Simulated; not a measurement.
## Run report: Ge2Pt, geometry relaxation (part 1 of 2)

System: Ge2Pt (Pnnm, 6 atoms in the cell).
Method: DFT PBE, scalar-relativistic, plane waves, PAW, no spin polarisation.

The structure derives from an entry of the Crystallography Open Database. Figures and captions count atoms from 1; the log counts them from 0 in places.

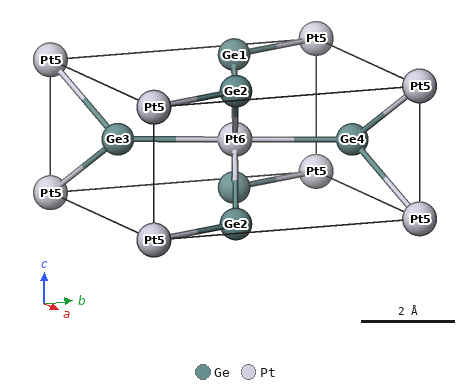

The structure as given in the input (ball-and-stick view of the cell of the calculation, seen slightly off an axis; atoms are numbered from 1 in the order of the input). An atom can appear more than once, as a periodic image.

Input:
```yaml
crystal:
  lattice:
    - [5.7789996829, 0.0, 0.0]
    - [0.0, 6.1969996599, 0.0]
    - [0.0, 0.0, 2.91399984]
  atoms:
    - { symbol: Ge, position: [0.17, 0.625, 0.0] }
    - { symbol: Ge, position: [0.83, 0.375, 0.0] }
    - { symbol: Ge, position: [0.33, 0.125, 0.5] }
    - { symbol: Ge, position: [0.67, 0.875, 0.5] }
    - { symbol: Pt, position: [0.0, 0.0, 0.0] }
    - { symbol: Pt, position: [0.5, 0.5, 0.5] }
basis:
  ecutwfc: 420
kpoints:
  mp_grid: { grid: [6, 6, 12] }
hamiltonian:
  xc: pbe
scf:
  occupations: { method: gaussian, width: 0.1 }
output:
  forces: true
  stress: true
  eigenvalues: true
  write_density: true
  write_potential: true
  elf: true
  volumetric_format: npy
relax:
  adjacent_minimum: "off"
  f_tol: 0.005
  max_steps: 80
  cell: { stress_tol: 0.05 }
```

Machine: 8 threads of Intel Xeon @ 2.50GHz (Skylake/Cascade Lake), 189 GiB of memory available, shared host.

Launched with:
```bash
dft run input.yaml --threads 8 --pin off --max-ram 15360MiB --backend cpu --events-out ev --progress --plain --runs-dir out
```

Output:
```
Engine: dft, x86_64-unknown-linux-gnu
Pseudopotentials: kind: paw
Pseudopotential: Ge, paw, valence charge 14, recommended cutoff 420 eV (normal), Ge.paw
Pseudopotential: Pt, paw, valence charge 18, recommended cutoff 420 eV (normal), Pt.paw
Functional definition: PBE
  parameter kappa = 0.804
  parameter beta = 0.06672455060314922
  exchange = pbe_x(kappa = kappa, mu = beta*pi^2/3)
  correlation = pbe_c(beta = beta)
Crystal: 6 atoms, lattice volume = 104.357 Å³
Basis set: ecut = 420 eV, 2031 PW (Γ), exchange–correlation on 80×90×40 points (8 copies of the dense FFT grid, shifted against one another)
Bands: 56, of which v1, the nominal top of the filled ones, is band 46 counted from 1 (45 counted from 0)
Symmetry: 8 space group operations
Space group: Pnnm (ITA 58), of the structure as read, at distance tolerance 4.7e-5 Å
k-points: 112 of 432
Non-local potential: Ge, projectors of the file, l = 0: 2, l = 1: 2, l = 2: 3, l = 3: 1
Non-local potential: Pt, projectors of the file, l = 0: 3, l = 1: 2, l = 2: 2, l = 3: 1
PAW form: soft (Blöchl's): semilocal exchange-correlation on the pseudo side does not see the compensation charge
PAW one-centre angular grid: Ge, 590 points (default); XC on 64 Gauss nodes
PAW one-centre angular grid: Pt, 590 points (default); XC on 64 Gauss nodes
Initial density: superposition of atomic densities (neutral atoms: chi_scale 0, normalization atom), corrected by the library's trained network
Initial wavefunctions: pseudopotential atomic-orbital guess
Functional: x = pbe(κ = 0.804, μ = 0.2195149727645171), c = pbe(β = 0.06672455060314922)
SCF iter   1: F=—  HF=-42227.900212 eV  |F-HF|=—  |Δ(HF+E_count)|=         —  Δρ=3.03e-3  dr2=5.87e-3  ethr=1.77e-3  ⟨swp⟩=5.7  Hψ=21245  notcnv=0  defer=61
preconditioner: auto → Kerker (q_TF=auto, 2.672 Å⁻¹)  [metal: Δε(μ)=0.008 eV  Ē_g=19.514 eV  σ=0.100 eV  W_gap=0.05  n_scr=38 (ndim 8)  ℏωp=31.7 eV  f_vac=0.000  D(μ)=2.02/eV (n_scr^D=8)]
SCF iter   2: F=—  HF=-42227.901976 eV  |F-HF|=—  |Δ(HF+E_count)|=   1.76e-3  Δρ=1.68e-3  dr2=1.83e-3  ethr=6.38e-6  ⟨swp⟩=2.0  Hψ=8458  notcnv=0  defer=71
SCF iter   3: F=—  HF=-42227.902156 eV  |F-HF|=—  |Δ(HF+E_count)|=   1.80e-4  Δρ=2.65e-4  dr2=1.10e-4  ethr=1.99e-6  ⟨swp⟩=2.0  Hψ=7352  notcnv=0  defer=71
SCF iter   4: F=—  HF=-42227.902164 eV  |F-HF|=—  |Δ(HF+E_count)|=   7.87e-6  Δρ=9.97e-5  dr2=1.54e-5  ethr=1.20e-7  ⟨swp⟩=2.2  Hψ=7186  notcnv=0  defer=71
SCF iter   5: F=—  HF=-42227.902216 eV  |F-HF|=—  |Δ(HF+E_count)|=   5.23e-5  Δρ=3.10e-5  dr2=9.59e-7  ethr=1.68e-8  ⟨swp⟩=2.0  Hψ=10118  notcnv=0  defer=71
SCF iter   6: F=—  HF=-42227.902216 eV  |F-HF|=—  |Δ(HF+E_count)|=   7.08e-7  Δρ=1.59e-5  dr2=2.32e-7  ethr=1.04e-9  ⟨swp⟩=2.0  Hψ=10132  notcnv=0  defer=71
SCF iter   7: F=-42227.902216 eV  HF=-42227.902216 eV  |F-HF|=9.39e-9  |Δ(HF+E_count)|=   1.94e-8  Δρ=4.62e-6  dr2=2.90e-8  ethr=1.09e-10  ⟨swp⟩=10.8  Hψ=37713  notcnv=0
SCF 1 converged in 7 iterations: F = -42227.902216 eV  dr2 = 2.90e-8
  greatest PAW one-centre occupation: 1.000 electrons in one spin orbital (limit 2), on the Pt atom at site 5 (counted from 0), in its partial waves of l = 0
relax step   1: F+E_penalty+E_count = -42227.90221554 eV  Δ(F+E_penalty+E_count) = +0.000e0 eV  max|allowed force component| = 3.124e-1 eV/Å  Δτ_max = 0.0000 Å  P = +6.466 GPa  Ω = 104.357 Å³  (7 SCF iters, dr2 threshold 1.00e-7 eV, accepted)
Crystal: 6 atoms, lattice volume = 111.995 Å³
Basis set: ecut = 420 eV, 2185 PW (Γ), exchange–correlation on 80×90×40 points (8 copies of the dense FFT grid, shifted against one another)
Initial density: handed on by an earlier stage of this run
Initial wavefunctions: those handed on with the density
iter 1 solved again at ethr=2.55e-4 eV; its pass at ethr=3.10e-3 eV (dr2=2.35e-1 eV) is discarded
SCF iter   1: F=—  HF=-42228.023390 eV  |F-HF|=—  |Δ(HF+E_count)|=         —  Δρ=1.08e-2  dr2=2.41e-1  ethr=2.55e-4  ⟨swp⟩=1.2  Hψ=26707  notcnv=0
preconditioner: auto → Kerker (q_TF=auto, 2.640 Å⁻¹)  [metal: Δε(μ)=0.010 eV  Ē_g=19.084 eV  σ=0.100 eV  W_gap=0.06  n_scr=38 (ndim 8)  ℏωp=30.6 eV  f_vac=0.000  D(μ)=2.28/eV (n_scr^D=8)]
SCF iter   2: F=—  HF=-42227.996683 eV  |F-HF|=—  |Δ(HF+E_count)|=   2.67e-2  Δρ=5.56e-3  dr2=7.30e-2  ethr=2.55e-4  ⟨swp⟩=1.0  Hψ=6272  notcnv=0
SCF iter   3: F=—  HF=-42227.985659 eV  |F-HF|=—  |Δ(HF+E_count)|=   1.10e-2  Δρ=1.16e-3  dr2=2.31e-3  ethr=7.94e-5  ⟨swp⟩=1.7  Hψ=6696  notcnv=0
SCF iter   4: F=—  HF=-42227.985347 eV  |F-HF|=—  |Δ(HF+E_count)|=   3.11e-4  Δρ=4.41e-4  dr2=2.42e-4  ethr=2.51e-6  ⟨swp⟩=2.0  Hψ=10557  notcnv=0
SCF iter   5: F=—  HF=-42227.985113 eV  |F-HF|=—  |Δ(HF+E_count)|=   2.34e-4  Δρ=1.81e-4  dr2=5.99e-5  ethr=2.63e-7  ⟨swp⟩=2.0  Hψ=10341  notcnv=0
SCF iter   6: F=—  HF=-42227.985107 eV  |F-HF|=—  |Δ(HF+E_count)|=   6.58e-6  Δρ=6.37e-5  dr2=5.92e-6  ethr=6.51e-8  ⟨swp⟩=2.1  Hψ=7876  notcnv=0
SCF iter   7: F=-42227.985106 eV  HF=-42227.985106 eV  |F-HF|=9.92e-9  |Δ(HF+E_count)|=   4.13e-7  Δρ=1.41e-5  dr2=3.00e-7  ethr=6.52e-10  ⟨swp⟩=7.6  Hψ=39345  notcnv=0
SCF 2 converged in 7 iterations: F = -42227.985106 eV  dr2 = 3.00e-7
relax step   2: F+E_penalty+E_count = -42227.98510621 eV  Δ(F+E_penalty+E_count) = -8.289e-2 eV  max|allowed force component| = 1.759e-1 eV/Å  Δτ_max = 0.0118 Å  P = -2.494 GPa  Ω = 111.995 Å³  energy of the carried Pulay correction = -2.573e-3 eV  (7 SCF iters, dr2 threshold 6.00e-7 eV, accepted)
Crystal: 6 atoms, lattice volume = 109.865 Å³
Basis set: ecut = 420 eV, 2109 PW (Γ), exchange–correlation on 80×90×40 points (8 copies of the dense FFT grid, shifted against one another)
iter 1 solved again at ethr=1.92e-5 eV; its pass at ethr=3.10e-3 eV (dr2=1.76e-2 eV) is discarded
SCF iter   1: F=—  HF=-42228.011166 eV  |F-HF|=—  |Δ(HF+E_count)|=         —  Δρ=2.85e-3  dr2=1.56e-2  ethr=1.92e-5  ⟨swp⟩=1.3  Hψ=25526  notcnv=0
preconditioner: auto → Kerker (q_TF=auto, 2.649 Å⁻¹)  [metal: Δε(μ)=0.014 eV  Ē_g=19.221 eV  σ=0.100 eV  W_gap=0.08  n_scr=38 (ndim 8)  ℏωp=30.9 eV  f_vac=0.000  D(μ)=2.23/eV (n_scr^D=8)]
SCF iter   2: F=—  HF=-42228.009419 eV  |F-HF|=—  |Δ(HF+E_count)|=   1.75e-3  Δρ=1.46e-3  dr2=4.60e-3  ethr=1.70e-5  ⟨swp⟩=1.0  Hψ=6272  notcnv=0
SCF iter   3: F=—  HF=-42228.008729 eV  |F-HF|=—  |Δ(HF+E_count)|=   6.89e-4  Δρ=2.97e-4  dr2=1.70e-4  ethr=5.00e-6  ⟨swp⟩=1.6  Hψ=6596  notcnv=0
SCF iter   4: F=—  HF=-42228.008739 eV  |F-HF|=—  |Δ(HF+E_count)|=   9.76e-6  Δρ=1.10e-4  dr2=1.51e-5  ethr=1.84e-7  ⟨swp⟩=2.0  Hψ=10536  notcnv=0
SCF iter   5: F=—  HF=-42228.008725 eV  |F-HF|=—  |Δ(HF+E_count)|=   1.41e-5  Δρ=4.42e-5  dr2=3.23e-6  ethr=1.64e-8  ⟨swp⟩=2.0  Hψ=10307  notcnv=0
SCF iter   6: F=-42228.008725 eV  HF=-42228.008725 eV  |F-HF|=1.90e-8  |Δ(HF+E_count)|=   3.90e-7  Δρ=9.21e-6  dr2=1.29e-7  ethr=6.52e-10  ⟨swp⟩=6.3  Hψ=38105  notcnv=0
SCF 3 converged in 6 iterations: F = -42228.008725 eV  dr2 = 1.29e-7
relax step   3: F+E_penalty+E_count = -42228.00872470 eV  Δ(F+E_penalty+E_count) = -2.362e-2 eV  max|allowed force component| = 5.859e-2 eV/Å  Δτ_max = 0.0062 Å  P = -0.308 GPa  Ω = 109.865 Å³  energy of the carried Pulay correction = -1.874e-3 eV  (6 SCF iters, dr2 threshold 6.00e-7 eV, accepted)
Crystal: 6 atoms, lattice volume = 109.515 Å³
iter 1 solved again at ethr=4.45e-7 eV; its pass at ethr=3.10e-3 eV (dr2=4.10e-4 eV) is discarded
SCF iter   1: F=—  HF=-42228.009859 eV  |F-HF|=—  |Δ(HF+E_count)|=         —  Δρ=5.53e-4  dr2=4.12e-4  ethr=4.45e-7  ⟨swp⟩=2.6  Hψ=25204  notcnv=0
preconditioner: auto → Kerker (q_TF=auto, 2.650 Å⁻¹)  [metal: Δε(μ)=0.018 eV  Ē_g=19.231 eV  σ=0.100 eV  W_gap=0.10  n_scr=38 (ndim 8)  ℏωp=30.9 eV  f_vac=0.000  D(μ)=2.20/eV (n_scr^D=8)]
SCF iter   2: F=—  HF=-42228.009846 eV  |F-HF|=—  |Δ(HF+E_count)|=   1.32e-5  Δρ=2.76e-4  dr2=1.09e-4  ethr=4.45e-7  ⟨swp⟩=1.0  Hψ=6272  notcnv=0
SCF iter   3: F=—  HF=-42228.009830 eV  |F-HF|=—  |Δ(HF+E_count)|=   1.57e-5  Δρ=5.28e-5  dr2=5.39e-6  ethr=1.19e-7  ⟨swp⟩=1.2  Hψ=6407  notcnv=0
SCF iter   4: F=—  HF=-42228.009829 eV  |F-HF|=—  |Δ(HF+E_count)|=   9.21e-7  Δρ=2.09e-5  dr2=6.11e-7  ethr=5.86e-9  ⟨swp⟩=2.0  Hψ=10480  notcnv=0
iter 5 did not close the SCF: its close was put off for the readings that it lacked (scf_convergence_deferred on its scf_iter line)
SCF iter   5: F=-42228.009829 eV  HF=-42228.009829 eV  |F-HF|=5.58e-8  |Δ(HF+E_count)|=   3.95e-7  Δρ=9.52e-6  dr2=1.31e-7  ethr=6.64e-10  ⟨swp⟩=2.0  Hψ=9343  notcnv=0
SCF iter   6: F=-42228.009829 eV  HF=-42228.009829 eV  |F-HF|=4.71e-9  |Δ(HF+E_count)|=   1.24e-8  Δρ=2.58e-6  dr2=8.58e-9  ethr=1.43e-10  ⟨swp⟩=5.4  Hψ=33798  notcnv=0
SCF 4 converged in 6 iterations: F = -42228.009829 eV  dr2 = 8.58e-9
relax step   4: F+E_penalty+E_count = -42228.00982902 eV  Δ(F+E_penalty+E_count) = -1.104e-3 eV  max|allowed force component| = 2.185e-2 eV/Å  Δτ_max = 0.0034 Å  P = +0.061 GPa  Ω = 109.515 Å³  energy of the carried Pulay correction = -1.758e-3 eV  (6 SCF iters, dr2 threshold 5.59e-7 eV, accepted)
Crystal: 6 atoms, lattice volume = 109.524 Å³
Basis set: ecut = 420 eV, 2113 PW (Γ), exchange–correlation on 80×90×40 points (8 copies of the dense FFT grid, shifted against one another)
iter 1 solved again at ethr=1.86e-7 eV; its pass at ethr=3.10e-3 eV (dr2=1.72e-4 eV) is discarded
SCF iter   1: F=—  HF=-42228.009806 eV  |F-HF|=—  |Δ(HF+E_count)|=         —  Δρ=5.30e-4  dr2=1.04e-4  ethr=1.86e-7  ⟨swp⟩=2.8  Hψ=26241  notcnv=0
preconditioner: auto → Kerker (q_TF=auto, 2.650 Å⁻¹)  [metal: Δε(μ)=0.016 eV  Ē_g=19.227 eV  σ=0.100 eV  W_gap=0.09  n_scr=38 (ndim 8)  ℏωp=30.9 eV  f_vac=0.000  D(μ)=2.21/eV (n_scr^D=8)]
SCF iter   2: F=—  HF=-42228.009801 eV  |F-HF|=—  |Δ(HF+E_count)|=   4.32e-6  Δρ=2.84e-4  dr2=3.29e-5  ethr=1.13e-7  ⟨swp⟩=1.0  Hψ=6272  notcnv=0
SCF iter   3: F=—  HF=-42228.009827 eV  |F-HF|=—  |Δ(HF+E_count)|=   2.57e-5  Δρ=3.31e-5  dr2=1.08e-6  ethr=3.57e-8  ⟨swp⟩=2.5  Hψ=10617  notcnv=0
SCF iter   4: F=—  HF=-42228.009827 eV  |F-HF|=—  |Δ(HF+E_count)|=   5.21e-8  Δρ=7.07e-6  dr2=5.58e-8  ethr=1.17e-9  ⟨swp⟩=1.6  Hψ=6645  notcnv=0
iter 5 did not close the SCF: its close was put off for the readings that it lacked (scf_convergence_deferred on its scf_iter line)
SCF iter   5: F=-42228.009827 eV  HF=-42228.009827 eV  |F-HF|=3.30e-9  |Δ(HF+E_count)|=   7.73e-9  Δρ=1.93e-6  dr2=5.15e-9  ethr=6.06e-11  ⟨swp⟩=2.0  Hψ=10530  notcnv=0
SCF iter   6: F=-42228.009827 eV  HF=-42228.009827 eV  |F-HF|=2.18e-9  |Δ(HF+E_count)|=  8.73e-11  Δρ=1.01e-6  dr2=1.17e-9  ethr=5.60e-12  ⟨swp⟩=4.2  Hψ=30081  notcnv=0
SCF 5 converged in 6 iterations: F = -42228.009827 eV  dr2 = 1.17e-9
relax step   5: F+E_penalty+E_count = -42228.00982722 eV  Δ(F+E_penalty+E_count) = +1.806e-6 eV  max|allowed force component| = 2.763e-3 eV/Å  Δτ_max = 0.0055 Å  P = +0.016 GPa  Ω = 109.524 Å³  energy of the carried Pulay correction = -1.761e-3 eV  (6 SCF iters, dr2 threshold 5.01e-8 eV, accepted)
Crystal: 6 atoms, lattice volume = 109.547 Å³
iter 1 solved again at ethr=9.56e-8 eV; its pass at ethr=3.10e-3 eV (dr2=8.80e-5 eV) is discarded
SCF iter   1: F=—  HF=-42228.009921 eV  |F-HF|=—  |Δ(HF+E_count)|=         —  Δρ=3.01e-4  dr2=5.45e-5  ethr=9.56e-8  ⟨swp⟩=2.6  Hψ=25445  notcnv=0
preconditioner: auto → Kerker (q_TF=auto, 2.650 Å⁻¹)  [metal: Δε(μ)=0.010 eV  Ē_g=19.227 eV  σ=0.100 eV  W_gap=0.06  n_scr=38 (ndim 8)  ℏωp=30.9 eV  f_vac=0.000  D(μ)=2.20/eV (n_scr^D=8)]
SCF iter   2: F=—  HF=-42228.009955 eV  |F-HF|=—  |Δ(HF+E_count)|=   3.38e-5  Δρ=1.62e-4  dr2=1.77e-5  ethr=5.92e-8  ⟨swp⟩=1.0  Hψ=6272  notcnv=0
SCF iter   3: F=—  HF=-42228.009947 eV  |F-HF|=—  |Δ(HF+E_count)|=   7.80e-6  Δρ=2.15e-5  dr2=6.74e-7  ethr=1.92e-8  ⟨swp⟩=1.0  Hψ=6302  notcnv=0
SCF iter   4: F=—  HF=-42228.009947 eV  |F-HF|=—  |Δ(HF+E_count)|=   1.12e-7  Δρ=4.76e-6  dr2=4.31e-8  ethr=7.33e-10  ⟨swp⟩=2.9  Hψ=10417  notcnv=0
iter 5 did not close the SCF: its close was put off for the readings that it lacked (scf_convergence_deferred on its scf_iter line)
SCF iter   5: F=-42228.009947 eV  HF=-42228.009947 eV  |F-HF|=3.97e-9  |Δ(HF+E_count)|=  9.39e-10  Δρ=1.73e-6  dr2=5.12e-9  ethr=4.68e-11  ⟨swp⟩=2.1  Hψ=10018  notcnv=0
SCF iter   6: F=-42228.009947 eV  HF=-42228.009947 eV  |F-HF|=2.15e-9  |Δ(HF+E_count)|=  1.67e-10  Δρ=9.65e-7  dr2=8.19e-10  ethr=5.57e-12  ⟨swp⟩=4.0  Hψ=32254  notcnv=0
SCF 6 converged in 6 iterations: F = -42228.009947 eV  dr2 = 8.19e-10
relax step   6: F+E_penalty+E_count = -42228.00994663 eV  Δ(F+E_penalty+E_count) = -1.194e-4 eV  max|allowed force component| = 1.052e-3 eV/Å  Δτ_max = 0.0027 Å  P = +0.004 GPa  Ω = 109.547 Å³  energy of the carried Pulay correction = -1.768e-3 eV  (6 SCF iters, dr2 threshold 3.65e-8 eV, accepted)
Basis set: ecut = 420 eV, 2109 PW (Γ), exchange–correlation on 80×90×48 points (8 copies of the dense FFT grid, shifted against one another)
Initial wavefunctions: pseudopotential atomic-orbital guess (no wavefunctions were taken with the density)
iter 1 solved again at ethr=1.02e-7 eV; its pass at ethr=3.10e-3 eV (dr2=9.37e-5 eV) is discarded
SCF iter   1: F=—  HF=-42228.000163 eV  |F-HF|=—  |Δ(HF+E_count)|=         —  Δρ=1.28e-3  dr2=4.10e-5  ethr=1.02e-7  ⟨swp⟩=3.0  Hψ=35259  notcnv=0
preconditioner: auto → Kerker (q_TF=auto, 2.650 Å⁻¹)  [metal: Δε(μ)=0.011 eV  Ē_g=19.227 eV  σ=0.100 eV  W_gap=0.06  n_scr=38 (ndim 8)  ℏωp=30.9 eV  f_vac=0.000  D(μ)=2.20/eV (n_scr^D=8)]
SCF iter   2: F=—  HF=-42228.008705 eV  |F-HF|=—  |Δ(HF+E_count)|=   8.54e-3  Δρ=6.48e-4  dr2=1.01e-5  ethr=4.45e-8  ⟨swp⟩=2.0  Hψ=8296  notcnv=0
SCF iter   3: F=—  HF=-42228.011609 eV  |F-HF|=—  |Δ(HF+E_count)|=   2.90e-3  Δρ=2.90e-5  dr2=6.52e-8  ethr=1.10e-8  ⟨swp⟩=2.0  Hψ=8269  notcnv=0
SCF iter   4: F=—  HF=-42228.011613 eV  |F-HF|=—  |Δ(HF+E_count)|=   4.24e-6  Δρ=4.61e-6  dr2=1.75e-8  ethr=7.09e-11  ⟨swp⟩=2.0  Hψ=11205  notcnv=0
SCF iter   5: F=—  HF=-42228.011613 eV  |F-HF|=—  |Δ(HF+E_count)|=   1.96e-9  Δρ=2.07e-6  dr2=6.99e-9  ethr=1.90e-11  ⟨swp⟩=2.0  Hψ=8528  notcnv=0
SCF iter   6: F=—  HF=-42228.011613 eV  |F-HF|=—  |Δ(HF+E_count)|=   1.57e-9  Δρ=9.96e-7  dr2=2.16e-9  ethr=7.59e-12  ⟨swp⟩=1.0  Hψ=6272  notcnv=0
SCF iter   7: F=—  HF=-42228.011613 eV  |F-HF|=—  |Δ(HF+E_count)|=  1.67e-10  Δρ=2.81e-7  dr2=1.77e-10  ethr=2.34e-12  ⟨swp⟩=1.9  Hψ=6780  notcnv=0
SCF iter   8: F=-42228.011613 eV  HF=-42228.011613 eV  |F-HF|=2.91e-11  |Δ(HF+E_count)|=  3.64e-11  Δρ=2.53e-8  dr2=8.50e-13  ethr=1.00e-12  ⟨swp⟩=5.0  Hψ=23855  notcnv=0
SCF 7 converged in 8 iterations: F = -42228.011613 eV  dr2 = 8.50e-13
relax step   7: F+E_penalty+E_count = -42228.01161333 eV  Δ(F+E_penalty+E_count) = -1.667e-3 eV  max|allowed force component| = 9.332e-4 eV/Å  Δτ_max = 0.0000 Å  P = +0.000 GPa  Ω = 109.547 Å³  stress off target by 6.31e-3 GPa  SCF on the basis re-selected at this cell (its energy is not comparable with the rows above)  (8 SCF iters)
```

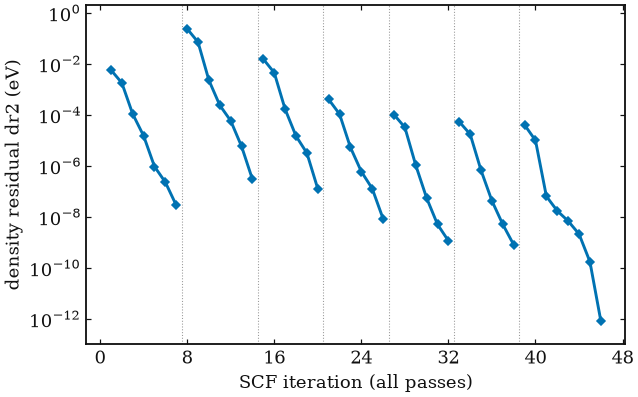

Convergence of the self-consistent field: density residual dr2 against the SCF iteration. The dotted lines part the SCF passes of the relaxation: geometry steps, rejected trials and re-solves on a re-selected basis. The 7 passes take 6 to 8 iterations each, 46 in all.

The PBE cell relaxation behind this (6 atoms in its input) took 93 s (wall time) on 8 threads of Intel Xeon at 2.5 GHz (Skylake/Cascade Lake). The machine was shared, and the program was a development build.
